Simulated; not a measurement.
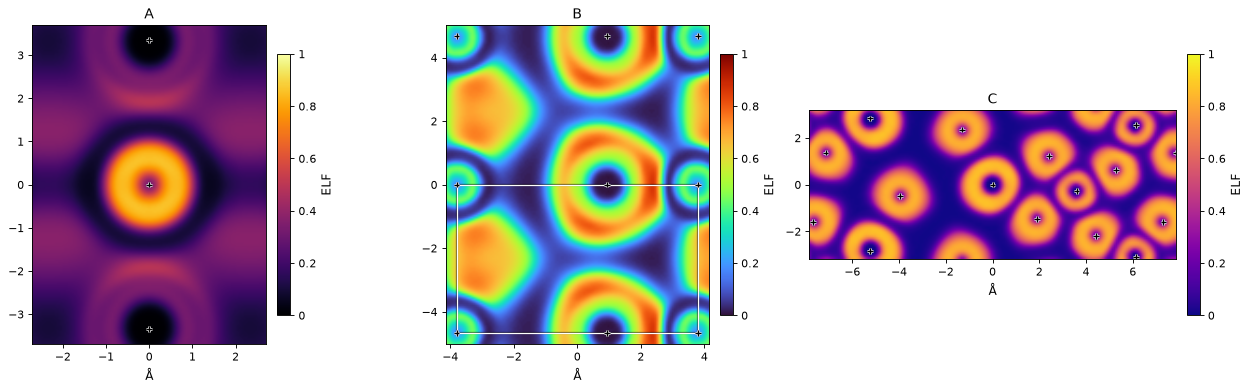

The ELF of 3 systems, each on a plane through atoms (crosses mark nuclei in the plane).

All numbers below come from DFT PBE, scalar-relativistic, plane waves, PAW.

System 1: YSn3, the (110) plane of the conventional cell. Space group Pm-3m; started from the AuCu3 prototype; computed without spin polarisation.

System 2: LaTaO4, the (100) plane of the conventional cell. Space group Cmc2₁; started from the LaTaO4 prototype.

System 3: MgTe, the (11̄0) plane of the conventional cell. Space group P6₃mc; started from the wurtzite prototype; changed on purpose from its base cell (volume × 1.040).

```yaml
crystal:
  lattice:
    - [4.66872, 0.00000, 0.00000]
    - [-2.33436, 4.04323, 0.00000]
    - [0.00000, 0.00000, 7.59969]
  atoms:
    - { symbol: Mg, position: [0.66667, 0.33333, 0.00080] }
    - { symbol: Mg, position: [0.33333, 0.66667, 0.50080] }
    - { symbol: Te, position: [0.66667, 0.33333, 0.62440] }
    - { symbol: Te, position: [0.33333, 0.66667, 0.12440] }
```

Which map belongs to which system?

Panel A is system 1, YSn3: the plane holds Y and Sn. Y–Sn (3.34 Å): the ELF is about 0.30 at the midpoint and 0.10 at its lowest between the atoms; no shared electron pair shows on this line. Panel B is system 3, MgTe: the plane holds Mg and Te. Mg–Te (2.86 Å): the ELF peaks at about 0.85 in the valence shell of Te, 1.4 Å from its nucleus, and is about 0.85 at the midpoint. Panel C is system 2, LaTaO4: the plane holds La, Ta and O. Ta–O (1.92 Å): the ELF peaks at about 0.80 in the valence shell of O, 0.6 Å from its nucleus, and drops to about 0.25 between the two atoms: no localised pair shows between them.

Wall time of the runs: PBE fixed-volume relaxation (4 atoms), 19 s on 2 threads; PBE single point (2 runs, 4 to 12 atoms), 27 to 83 s each on 2 to 4 threads. They ran on Arm Neoverse V1 or Arm Neoverse V2. Launch command of the longest: `dft run input.yaml --threads 4 --pin off --max-ram 8192MiB --backend cpu --events-out ev --progress --plain --runs-dir out`. Each time covers all that its run computed. The hosts were shared, so the times are rough. The program was a development build.
